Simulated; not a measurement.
**Geometry relaxation of Si**

System: Si (P6₃/mmc, 4 atoms in the cell).
Method: DFT LDA, scalar-relativistic, plane waves, PAW, no spin polarisation.

The structure derives from a Materials Project entry. Figures and captions count atoms from 1; the log counts them from 0 in places.

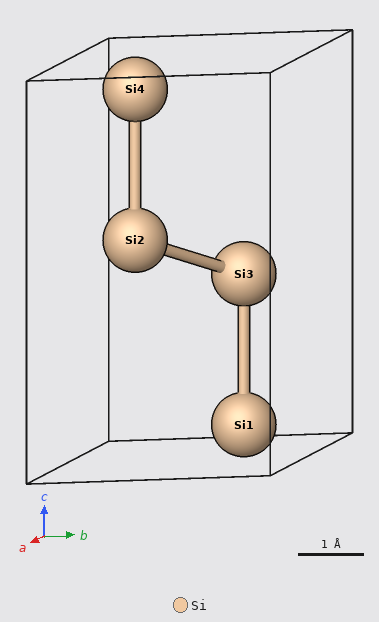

Fig. 1: The structure as given in the input (ball-and-stick view of the cell of the calculation, seen slightly off an axis; atoms are numbered from 1 in the order of the input).

Input:
```yaml
crystal:
  lattice:
    - [3.8313174605, 0.0, 0.0]
    - [-1.9156587303, 3.3180182508, 0.0]
    - [0.0, 0.0, 6.3326220002]
  atoms:
    - { symbol: Si, position: [0.33333333, 0.66666667, 0.0630095] }
    - { symbol: Si, position: [0.66666667, 0.33333333, 0.5630095] }
    - { symbol: Si, position: [0.33333333, 0.66666667, 0.4369905] }
    - { symbol: Si, position: [0.66666667, 0.33333333, 0.9369905] }
basis:
  ecutwfc: 420
kpoints:
  mp_grid: { grid: [12, 12, 6] }
hamiltonian:
  xc: lda
scf:
  occupations: { method: gaussian, width: 0.02 }
output:
  forces: true
  stress: true
  eigenvalues: true
  write_density: true
  write_potential: true
  elf: true
  volumetric_format: npy
relax:
  adjacent_minimum: "off"
  f_tol: 0.005
  max_steps: 80
  cell: { stress_tol: 0.05 }
```

Run on 1 thread of Oxide Virtual Turin-like (Zen 5), 32 GiB of memory available, shared host.

Run as:
```bash
dft run input.yaml --threads 1 --pin off --max-ram 2560MiB --backend cpu --events-out ev --progress --plain --runs-dir out
```

Log:
```
Engine: dft, x86_64-unknown-linux-gnu
Pseudopotentials: kind: paw
Pseudopotential: Si, paw, valence charge 4, recommended cutoff 420 eV (normal), Si.paw
Functional definition: SPW92
  exchange = slater_x
  correlation = pw_c
Crystal: 4 atoms, lattice volume = 80.503 Å³
Basis set: ecut = 420 eV, 1581 PW (Γ)
Bands: 12, of which v1, the nominal top of the filled ones, is band 8 counted from 1 (7 counted from 0)
Symmetry: 24 space group operations
Space group: P63/mmc (ITA 194), of the structure as read, at distance tolerance 4.3e-5 Å
k-points: 76 of 864
Non-local potential: Si, projectors of the file, l = 0: 2, l = 1: 2, l = 2: 2
PAW form: soft (Blöchl's): semilocal exchange-correlation on the pseudo side does not see the compensation charge
PAW frozen core: Si, regenerated for the run's functional, and the local potential with it (the file was generated under x = pbe(κ = 0.804, μ = 0.2195149727645171), c = pbe(β = 0.06672455060314922))
PAW one-centre angular grid: Si, 110 points (default); XC on 64 Gauss nodes
Initial density: superposition of atomic densities (neutral atoms: chi_scale 0, normalization atom), corrected by the library's trained network
Initial wavefunctions: pseudopotential atomic-orbital guess
Functional: x = slater, c = lda
SCF iter   1: F=—  HF=-2434.543671 eV  |F-HF|=—  |Δ(HF+E_count)|=         —  Δρ=3.95e-3  dr2=7.54e-3  ethr=1.77e-3  ⟨swp⟩=6.5  Hψ=6731  notcnv=0
preconditioner: auto → none  [insulator: Δε(μ)=0.325 eV  Ē_g=7.793 eV  σ=0.020 eV  W_gap=1.00  n_scr=10 (ndim 8)  ℏωp=16.6 eV  f_vac=0.000  D(μ)=0.00/eV (n_scr^D=0)  ε∞_Penn≈5.5]
SCF iter   2: F=—  HF=-2434.542696 eV  |F-HF|=—  |Δ(HF+E_count)|=   9.75e-4  Δρ=1.84e-3  dr2=1.54e-3  ethr=4.71e-5  ⟨swp⟩=2.3  Hψ=1988  notcnv=0
SCF iter   3: F=—  HF=-2434.542450 eV  |F-HF|=—  |Δ(HF+E_count)|=   2.46e-4  Δρ=9.48e-5  dr2=4.53e-6  ethr=9.65e-6  ⟨swp⟩=1.2  Hψ=1010  notcnv=0
SCF iter   4: F=—  HF=-2434.542453 eV  |F-HF|=—  |Δ(HF+E_count)|=   2.30e-6  Δρ=1.68e-5  dr2=1.64e-7  ethr=2.83e-8  ⟨swp⟩=2.2  Hψ=1511  notcnv=0
iter 5 did not close the SCF: its close was put off for the readings that it lacked (scf_convergence_deferred on its scf_iter line)
SCF iter   5: F=-2434.542453 eV  HF=-2434.542453 eV  |F-HF|=1.53e-9  |Δ(HF+E_count)|=   3.83e-8  Δρ=4.86e-6  dr2=8.16e-9  ethr=1.02e-9  ⟨swp⟩=2.6  Hψ=1485  notcnv=0
SCF iter   6: F=-2434.542453 eV  HF=-2434.542453 eV  |F-HF|=7.19e-11  |Δ(HF+E_count)|=   1.94e-9  Δρ=3.19e-7  dr2=1.26e-10  ethr=5.10e-11  ⟨swp⟩=5.1  Hψ=4906  notcnv=0
SCF 1 converged in 6 iterations: F = -2434.542453 eV  dr2 = 1.26e-10
  greatest PAW one-centre occupation: 0.639 electrons in one spin orbital (limit 2), on the Si atom at site 3 (counted from 0), in its partial waves of l = 0
relax step   1: F+E_penalty+E_count = -2434.54245276 eV  Δ(F+E_penalty+E_count) = +0.000e0 eV  max|allowed force component| = 1.307e-2 eV/Å  Δτ_max = 0.0000 Å  P = -2.041 GPa  Ω = 80.503 Å³  (6 SCF iters, dr2 threshold 1.00e-7 eV, accepted)
Crystal: 4 atoms, lattice volume = 79.126 Å³
Basis set: ecut = 420 eV, 1521 PW (Γ)
Initial density: handed on by an earlier stage of this run
Initial wavefunctions: those handed on with the density
iter 1 solved again at ethr=8.11e-6 eV; its pass at ethr=3.10e-3 eV (dr2=1.30e-3 eV) is discarded
SCF iter   1: F=—  HF=-2434.554278 eV  |F-HF|=—  |Δ(HF+E_count)|=         —  Δρ=1.09e-3  dr2=1.36e-3  ethr=8.11e-6  ⟨swp⟩=2.5  Hψ=7291  notcnv=0
preconditioner: auto → none  [insulator: Δε(μ)=0.296 eV  Ē_g=7.858 eV  σ=0.020 eV  W_gap=1.00  n_scr=10 (ndim 8)  ℏωp=16.7 eV  f_vac=0.000  D(μ)=0.00/eV (n_scr^D=0)  ε∞_Penn≈5.5]
SCF iter   2: F=—  HF=-2434.553761 eV  |F-HF|=—  |Δ(HF+E_count)|=   5.17e-4  Δρ=3.73e-4  dr2=1.39e-4  ethr=8.11e-6  ⟨swp⟩=2.0  Hψ=1520  notcnv=0
SCF iter   3: F=—  HF=-2434.553709 eV  |F-HF|=—  |Δ(HF+E_count)|=   5.17e-5  Δρ=4.94e-5  dr2=1.42e-6  ethr=8.67e-7  ⟨swp⟩=2.4  Hψ=1556  notcnv=0
SCF iter   4: F=-2434.553709 eV  HF=-2434.553709 eV  |F-HF|=1.37e-9  |Δ(HF+E_count)|=   3.26e-7  Δρ=2.54e-6  dr2=5.23e-9  ethr=2.50e-9  ⟨swp⟩=10.0  Hψ=7281  notcnv=0
SCF 2 converged in 4 iterations: F = -2434.553709 eV  dr2 = 5.23e-9
  greatest PAW one-centre occupation: 0.640 electrons in one spin orbital (limit 2), on the Si atom at site 3 (counted from 0), in its partial waves of l = 0
relax step   2: F+E_penalty+E_count = -2434.55370894 eV  Δ(F+E_penalty+E_count) = -1.126e-2 eV  max|allowed force component| = 7.932e-3 eV/Å  Δτ_max = 0.0004 Å  P = -0.464 GPa  Ω = 79.126 Å³  energy of the carried Pulay correction = +3.776e-4 eV  (4 SCF iters, dr2 threshold 4.00e-7 eV, accepted)
Crystal: 4 atoms, lattice volume = 78.730 Å³
iter 1 solved again at ethr=7.06e-7 eV; its pass at ethr=3.10e-3 eV (dr2=1.13e-4 eV) is discarded
SCF iter   1: F=—  HF=-2434.554426 eV  |F-HF|=—  |Δ(HF+E_count)|=         —  Δρ=3.19e-4  dr2=1.17e-4  ethr=7.06e-7  ⟨swp⟩=2.5  Hψ=6969  notcnv=0
preconditioner: auto → none  [insulator: Δε(μ)=0.276 eV  Ē_g=7.872 eV  σ=0.020 eV  W_gap=1.00  n_scr=10 (ndim 8)  ℏωp=16.7 eV  f_vac=0.000  D(μ)=0.00/eV (n_scr^D=0)  ε∞_Penn≈5.5]
SCF iter   2: F=—  HF=-2434.554382 eV  |F-HF|=—  |Δ(HF+E_count)|=   4.44e-5  Δρ=1.10e-4  dr2=1.21e-5  ethr=7.06e-7  ⟨swp⟩=2.0  Hψ=1521  notcnv=0
SCF iter   3: F=-2434.554377 eV  HF=-2434.554377 eV  |F-HF|=3.29e-8  |Δ(HF+E_count)|=   4.65e-6  Δρ=1.46e-5  dr2=1.22e-7  ethr=2.50e-9  ⟨swp⟩=7.9  Hψ=7350  notcnv=0
SCF 3 converged in 3 iterations: F = -2434.554377 eV  dr2 = 1.22e-7
  greatest PAW one-centre occupation: 0.641 electrons in one spin orbital (limit 2), on the Si atom at site 2 (counted from 0), in its partial waves of l = 0
relax step   3: F+E_penalty+E_count = -2434.55437685 eV  Δ(F+E_penalty+E_count) = -6.679e-4 eV  max|allowed force component| = 6.940e-4 eV/Å  Δτ_max = 0.0002 Å  P = +0.018 GPa  Ω = 78.730 Å³  energy of the carried Pulay correction = +4.874e-4 eV  (3 SCF iters, dr2 threshold 4.00e-7 eV, accepted)
Initial wavefunctions: pseudopotential atomic-orbital guess (no wavefunctions were taken with the density)
iter 1 solved again at ethr=5.56e-8 eV; its pass at ethr=3.10e-3 eV (dr2=8.90e-6 eV) is discarded
SCF iter   1: F=—  HF=-2434.553931 eV  |F-HF|=—  |Δ(HF+E_count)|=         —  Δρ=2.45e-5  dr2=1.54e-7  ethr=5.56e-8  ⟨swp⟩=3.0  Hψ=9533  notcnv=0
preconditioner: auto → none  [insulator: Δε(μ)=0.271 eV  Ē_g=7.870 eV  σ=0.020 eV  W_gap=1.00  n_scr=10 (ndim 8)  ℏωp=16.7 eV  f_vac=0.000  D(μ)=0.00/eV (n_scr^D=0)  ε∞_Penn≈5.5]
SCF iter   2: F=—  HF=-2434.553931 eV  |F-HF|=—  |Δ(HF+E_count)|=   6.58e-7  Δρ=1.22e-5  dr2=3.65e-8  ethr=9.59e-10  ⟨swp⟩=1.4  Hψ=999  notcnv=0
SCF iter   3: F=—  HF=-2434.553931 eV  |F-HF|=—  |Δ(HF+E_count)|=   2.17e-8  Δρ=3.89e-7  dr2=8.07e-11  ethr=2.28e-10  ⟨swp⟩=1.1  Hψ=948  notcnv=0
SCF iter   4: F=-2434.553931 eV  HF=-2434.553931 eV  |F-HF|=0.00e0  |Δ(HF+E_count)|=  4.41e-11  Δρ=1.00e-7  dr2=2.73e-12  ethr=1.00e-12  ⟨swp⟩=6.2  Hψ=4337  notcnv=0
SCF 4 converged in 4 iterations: F = -2434.553931 eV  dr2 = 2.73e-12
  greatest PAW one-centre occupation: 0.641 electrons in one spin orbital (limit 2), on the Si atom at site 3 (counted from 0), in its partial waves of l = 0
relax step   4: F+E_penalty+E_count = -2434.55393137 eV  Δ(F+E_penalty+E_count) = +4.455e-4 eV  max|allowed force component| = 7.010e-4 eV/Å  Δτ_max = 0.0000 Å  P = +0.010 GPa  Ω = 78.730 Å³  stress off target by 2.17e-2 GPa  SCF on the basis re-selected at this cell (its energy is not comparable with the rows above)  (4 SCF iters)
```

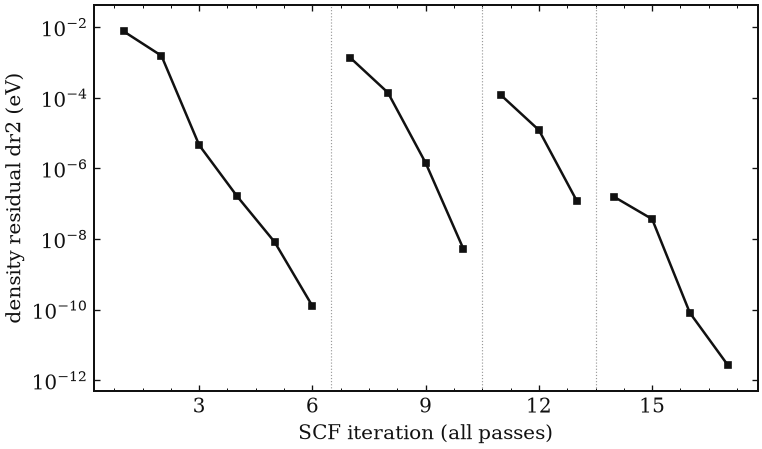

Fig. 2: Convergence of the self-consistent field: density residual dr2 against the SCF iteration. The dotted lines part the SCF passes of the relaxation: geometry steps, rejected trials and re-solves on a re-selected basis. The passes take 6, 4, 3 and 4 iterations.

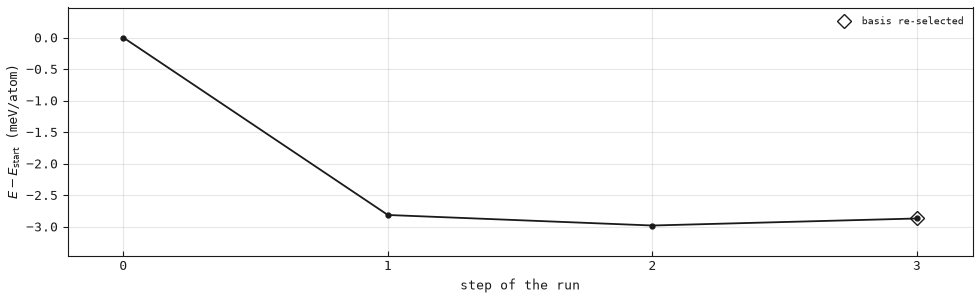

Fig. 3: Progress of the relaxation, step by step (the first geometry is step 0 here and step 1 in the log).

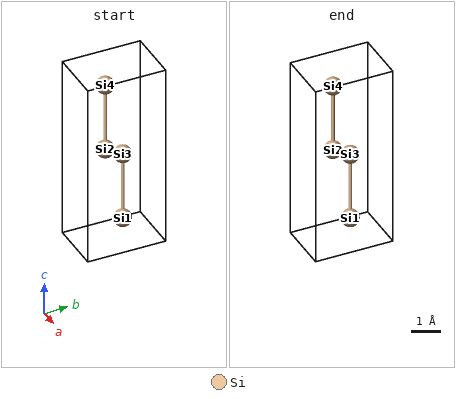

Fig. 4: Before (left) and after (right) the relaxation, at one scale (ball-and-stick view of the cell of the calculation, seen at an oblique angle). Over 2 geometry steps the energy falls by 3.0 meV per atom. Largest force component: 0.013 eV/Å at the start, 0.0007 eV/Å at the end. The pressure goes from −2.04 to 0.01 GPa. The atoms keep their places relative to the cell (all moves are under 0.005 Å). The drawn cell changes as follows: a = b 3.831 → 3.802 Å (−0.8 %), c 6.333 → 6.289 Å (−0.7 %); the volume changes by −2.2 %. Distances before and after: Si1–Si4 2.352 → 2.334 Å, Si1–Si3 2.368 → 2.352 Å. The space group stays P6_3/mmc (No. 194). A last SCF at the same geometry on a re-selected plane-wave basis shifts the energy by +0.1 meV per atom. (Atoms are counted from 1 in the order of the input.)

```
basis re-selected at this cell: Δ(F+E_penalty+E_count) = +4.455e-4 eV, ΔP = -0.008 GPa vs the last step (what re-selecting the basis moved, of the pressure what is left beyond the Pulay correction that the steps carried, after the strain that the cell walked since its last selection, with what the two solves' SCF thresholds leave and, on support functions, any second-order correction that the steps lacked; it is no measure of the basis error at this ecutwfc). This SCF's stress stands 2.17e-2 GPa from its target on what of the cell is left free (relax.cell.stress_tol is 5.00e-2 GPa) and its largest allowed force component is 7.01e-4 eV/Å (relax.f_tol is 5.00e-3 eV/Å): within both
SCF converged after 4 iterations
Free energy (F): -2434.553931 eV
Harris-Foulkes:  -2434.553931 eV  (|F-HF|=0.00e0)
Internal energy: -2434.553931 eV  (E = F + TS)
E sigma→0 (E₀):  -2434.553931 eV
Fermi energy:    6.629294 eV
--- Per-component energies (eV) ---
  E_band       = 17.711111
  E_kinetic    = 163.012174
  E_local      = -112.775337  (includes V_loc(G=0)·N_el)
  E_nonlocal   = 108.498518
  E_hartree    = 29.910371
  E_xc         = -219.745718
  E_vxc        = -189.185678  (∫ρ·V_xc dr)
  E_paw        = -1944.736474  (= ΣΔE_a)
  E_vpaw       = -11.659336  (= ΣTr[D̂ρ^β])
  E_aug_tail   = 0.000022  (compensation charges beyond the density's cutoff)
  E_ewald      = -459.054809
  E_core_change = 0.337323  (= ΣΔE_core)
  E_smearing   = -0.000000  (= −TS)
  E_closure    = 0.000000  (closes the sum)
  Σ components = -2434.553931   (vs F -2434.553931, Δ=0.00e0)
--- Forces (eV/Å), atoms counted from 1 ---
  atom   1  Si     0.00000000    -0.00000000     0.00070096
  atom   2  Si    -0.00000000     0.00000000     0.00070096
  atom   3  Si    -0.00000000    -0.00000000    -0.00070096
  atom   4  Si     0.00000000     0.00000000    -0.00070096
  max |Σ_I F_I| component: 6.94e-17 eV/Å
--- Stress (GPa, compression-positive) ---
        0.003658       0.000000      -0.000000
        0.000000       0.003658       0.000000
       -0.000000       0.000000       0.021658
  P = ⅓ Tr σ = 0.0097 GPa (0.097 kbar)
--- Band table (eV; the first three rows and the last of 76) ---
  k-point 0: bands = ["-5.8663", "-3.5281", "-0.8607", "4.9504", "4.9504", "6.1272", "6.4938", "6.4938", "7.4805", "8.4488", "8.4488", "8.7935"]
  k-point 1: bands = ["-5.7750", "-3.8629", "-0.3547", "5.0209", "5.0209", "5.2562", "6.3228", "6.3228", "7.5721", "8.6005", "8.6005", "9.1026"]
  k-point 2: bands = ["-5.5038", "-4.4851", "0.7759", "3.7299", "5.2272", "5.2272", "5.9473", "5.9473", "7.8413", "8.7785", "8.9622", "8.9622"]
  k-point 75: bands = ["-2.3404", "-2.3404", "-1.0169", "-1.0169", "1.8723", "1.8723", "4.4607", "4.4607", "7.9786", "7.9786", "9.9752", "9.9752"]
--- Relaxed structure (3 steps of the walk, 3 accepted, 1 SCFs on fresh bases) ---
  F+E_penalty+E_count = -2434.55393137 eV   max|allowed force component| = 7.010e-4 eV/Å   (the final SCF, on the basis selected at the relaxed cell)
  cell:  # Å, volume = 78.7298 Å³
    - [3.8019754659792038, 2.864629792912435e-11, 0.0]
    - [-1.90098773301441, 3.2926073380888456, 0.0]
    - [0.0, 0.0, 6.289120250440995]
  atoms:
    - { symbol: Si, position: [0.3333333333333333, 0.6666666666666667, 0.06303329311476172] }
    - { symbol: Si, position: [0.6666666666666665, 0.3333333333333333, 0.5630332931147619] }
    - { symbol: Si, position: [0.3333333333333333, 0.6666666666666667, 0.43696670688523837] }
    - { symbol: Si, position: [0.6666666666666665, 0.3333333333333333, 0.9369667068852384] }
```

Trajectory as extended XYZ (Å, eV, eV/Å), 4 frames, from step=1 to step=4:
```
4
Lattice="3.8313 0.0000 0.0000 -1.9157 3.3180 0.0000 0.0000 0.0000 6.3326" Properties=species:S:1:pos:R:3:forces:R:3 step=1 energy=-2434.54245 pressure_GPa=-2.04
Si    0.0000    2.2120    0.3990    0.0000   0.0000  -0.0131
Si    1.9157    1.1060    3.5653    0.0000   0.0000  -0.0131
Si    0.0000    2.2120    2.7673    0.0000   0.0000   0.0131
Si    1.9157    1.1060    5.9336    0.0000   0.0000   0.0131
4
Lattice="3.8084 0.0000 0.0000 -1.9042 3.2982 0.0000 0.0000 0.0000 6.2995" Properties=species:S:1:pos:R:3:forces:R:3 step=2 energy=-2434.55371 pressure_GPa=-0.46
Si    0.0000    2.1988    0.3973    0.0000   0.0000  -0.0079
Si    1.9042    1.0994    3.5471    0.0000   0.0000  -0.0079
Si    0.0000    2.1988    2.7524    0.0000   0.0000   0.0079
Si    1.9042    1.0994    5.9022    0.0000   0.0000   0.0079
4
Lattice="3.8020 0.0000 0.0000 -1.9010 3.2926 0.0000 0.0000 0.0000 6.2891" Properties=species:S:1:pos:R:3:forces:R:3 step=3 energy=-2434.55438 pressure_GPa=0.02
Si    0.0000    2.1951    0.3964    0.0000   0.0000   0.0007
Si    1.9010    1.0975    3.5410    0.0000   0.0000   0.0007
Si    0.0000    2.1951    2.7481    0.0000   0.0000  -0.0007
Si    1.9010    1.0975    5.8927    0.0000   0.0000  -0.0007
4
Lattice="3.8020 0.0000 0.0000 -1.9010 3.2926 0.0000 0.0000 0.0000 6.2891" Properties=species:S:1:pos:R:3:forces:R:3 step=4 energy=-2434.55393 pressure_GPa=0.01
Si    0.0000    2.1951    0.3964    0.0000   0.0000   0.0007
Si    1.9010    1.0975    3.5410    0.0000   0.0000   0.0007
Si    0.0000    2.1951    2.7481    0.0000   0.0000  -0.0007
Si    1.9010    1.0975    5.8927    0.0000   0.0000  -0.0007
```

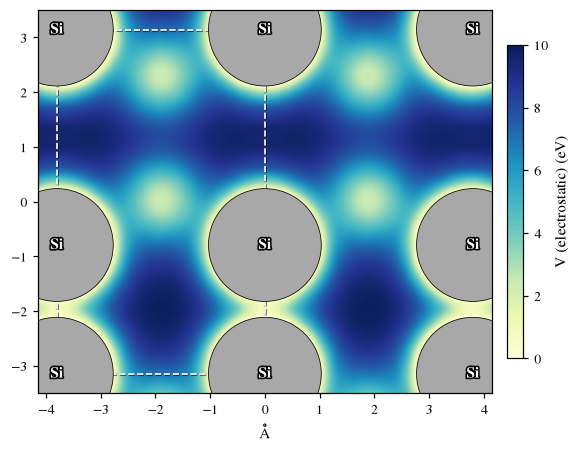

Fig. 5: Electrostatic potential (local pseudopotential plus Hartree) felt by an electron on the (010) plane of the conventional cell. Grey discs, where drawn, cover atomic cores. Outside the cores the potential energy rises away from the atoms and is highest about 2.2 Å from the nearest atoms; outside the discs it spans about 10 eV, and its zero is arbitrary. The plotted fields are those of the smooth pseudo-waves, so they aren't physical inside the PAW spheres.

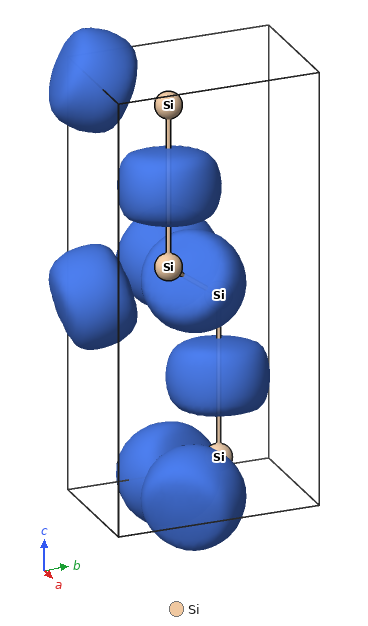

Fig. 6: Isosurface of the ELF at 0.75 (blue), seen slightly off an axis. Only the valence region is drawn (cores and ρ < 0.01 e/Å³ removed). Sticks mark near contacts. The outline is the cell set on symmetry axes.

Results in brief:

- outcome: converged
- space group (tolerance 0.01 Å): P6₃/mmc (194)
- electrons treated: 16
- free energy: −2434.5539 eV
- Fermi energy: 6.629 eV
- gap on the k-point mesh: 0.27 eV
- pressure: 0.01 GPa
- final volume: 78.73 Å³
- largest force (length of the vector) at the end: 0.001 eV/Å
- final cell: a = 3.802 Å, b = 3.802 Å, c = 6.289 Å, α = 90.00°, β = 90.00°, γ = 120.00°
- wall time: 16 s
- peak memory: 0.41 GiB
